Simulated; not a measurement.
## Electronic structure of Cs$_{8}$Ag$_{4}$Bi$_{4}$Br$_{23}$ (cell charge +1, with a compensating background) (cell with a defect) in real space

```cif
data_structure
_symmetry_space_group_name_H-M 'P 1'
_symmetry_Int_Tables_number 1
_cell_length_a 11.4840
_cell_length_b 11.4840
_cell_length_c 11.4840
_cell_angle_alpha 90.000
_cell_angle_beta 90.000
_cell_angle_gamma 90.000
_cell_volume 1514.54
loop_
_atom_site_label
_atom_site_type_symbol
_atom_site_fract_x
_atom_site_fract_y
_atom_site_fract_z
_atom_site_occupancy
Cs1 Cs 0.25200 0.25756 0.25756 1
Cs2 Cs 0.75045 0.73810 0.26190 1
Cs3 Cs 0.75045 0.26190 0.73810 1
Cs4 Cs 0.25200 0.74244 0.74244 1
Cs5 Cs 0.75045 0.73810 0.73810 1
Cs6 Cs 0.25200 0.25756 0.74244 1
Cs7 Cs 0.25200 0.74244 0.25756 1
Cs8 Cs 0.75045 0.26190 0.26190 1
Ag1 Ag 0.49237 0.00000 0.00000 1
Ag2 Ag 0.00188 0.50000 0.00000 1
Ag3 Ag 0.00188 0.00000 0.50000 1
Ag4 Ag 0.50245 0.50000 0.50000 1
Bi1 Bi 0.50369 0.00000 0.50000 1
Bi2 Bi 0.00373 0.50000 0.50000 1
Bi3 Bi 0.00463 0.00000 0.00000 1
Bi4 Bi 0.50369 0.50000 0.00000 1
Br1 Br 0.51206 0.24412 0.00000 1
Br2 Br 0.97837 0.75224 0.00000 1
Br3 Br 0.00380 0.24839 0.50000 1
Br4 Br 0.50022 0.74888 0.50000 1
Br5 Br 0.25003 0.50000 0.00000 1
Br6 Br 0.25003 0.00000 0.50000 1
Br7 Br 0.75072 0.50000 0.50000 1
Br8 Br 0.51206 0.75588 0.00000 1
Br9 Br 0.97837 0.24776 0.00000 1
Br10 Br 0.00380 0.75161 0.50000 1
Br11 Br 0.50022 0.25112 0.50000 1
Br12 Br 0.24035 0.00000 0.00000 1
Br13 Br 0.75205 0.50000 0.00000 1
Br14 Br 0.75205 0.00000 0.50000 1
Br15 Br 0.25418 0.50000 0.50000 1
Br16 Br 0.51206 0.00000 0.24412 1
Br17 Br 0.00380 0.50000 0.24839 1
Br18 Br 0.97837 0.00000 0.75224 1
Br19 Br 0.50022 0.50000 0.74888 1
Br20 Br 0.51206 0.00000 0.75588 1
Br21 Br 0.00380 0.50000 0.75161 1
Br22 Br 0.97837 0.00000 0.24776 1
Br23 Br 0.50022 0.50000 0.25112 1
```

Computed with DFT PBE, scalar-relativistic, plane waves, PAW.

The density is the valence pseudo-density of a PAW calculation; it isn't the true density close to the nuclei.

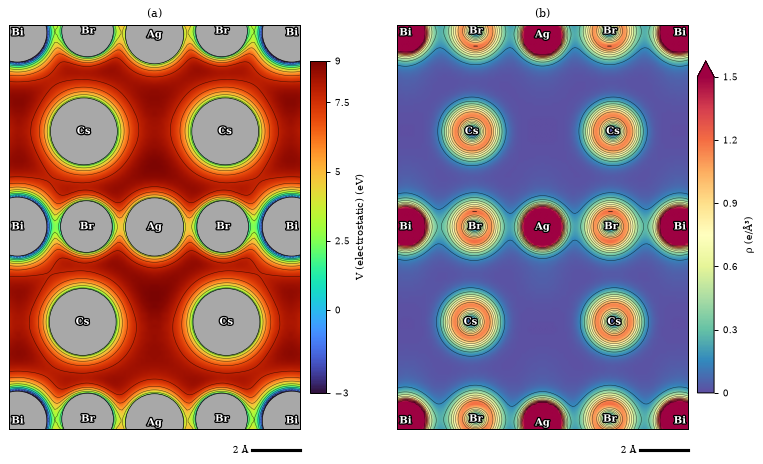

Figure 1. (a) electrostatic potential energy of an electron; (b) valence charge density (pseudo) on the (110) plane of the calculation cell. Grey discs cover the atomic cores in the potential map.

Describe what can be read from this map.

- The plane passes through Cs, Ag, Bi and Br nuclei.
- Ag–Br (2.81 Å): ρ at the midpoint is about 0.25 e/Å³.
- Ag–Br (2.85 Å): ρ is about 0.23 e/Å³ halfway.
- Bi–Br (2.89 Å): ρ at the midpoint is about 0.28 e/Å³.
- Between the atoms the lowest density in this plane is 0.004 e/Å³.
- Outside the cores the potential energy rises away from the atoms and is highest about 2.0 Å from the nearest atoms; its zero is arbitrary.

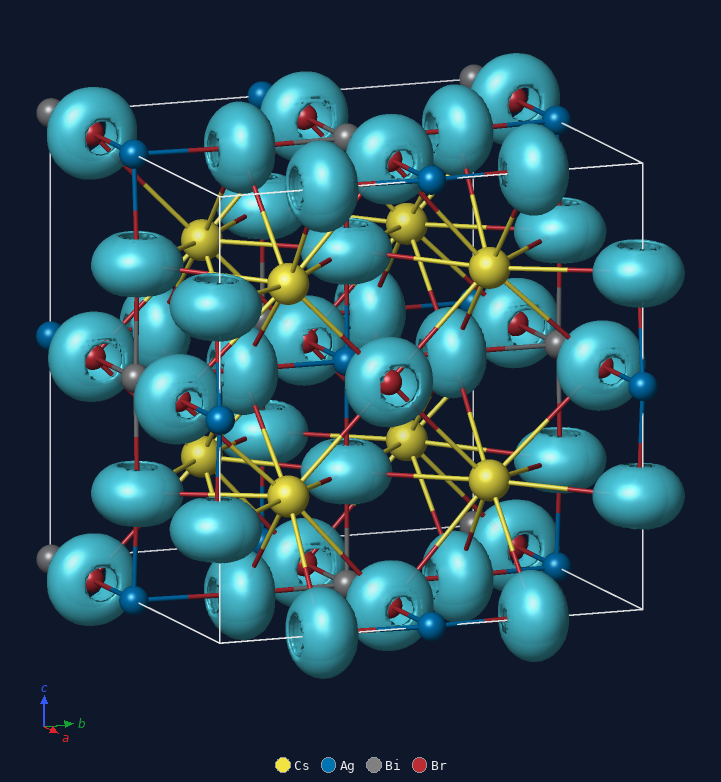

Figure 2. Isosurface of the ELF at 0.85 (cyan), seen slightly off an axis. Only the valence region is drawn (cores and ρ < 0.01 e/Å³ removed). Sticks mark near contacts.

Describe the localisation domains.

At this value the surface marks out 23 regions wrapped around Br (the valence shell of each), counted in one cell of 39 atoms. Any copies at cell faces, edges or corners count once. Along the contacts the grid gives the following. Bi–Br (2.71 Å): the ELF is about 0.45 at the midpoint and 0.30 at its lowest between the atoms. Ag–Br (2.81 Å): the ELF is about 0.20 at the midpoint.

Does the calculation make it a metal, or give it a gap?

It is gapped, with a Kohn–Sham gap of 2.0 eV on the k-point mesh, an upper bound to the gap of this method.

Timing: the PBE relaxation behind this (39 atoms in its input) took 2.4 min (wall time) on 4 threads of Intel Xeon Platinum 8259CL (Skylake/Cascade Lake), with a peak memory of 2.2 GiB. Command: `dft run input.yaml --threads 4 --pin off --max-ram 10240MiB --backend cpu --events-out ev --progress --plain --runs-dir out`. The host was shared, and the program was a development build.
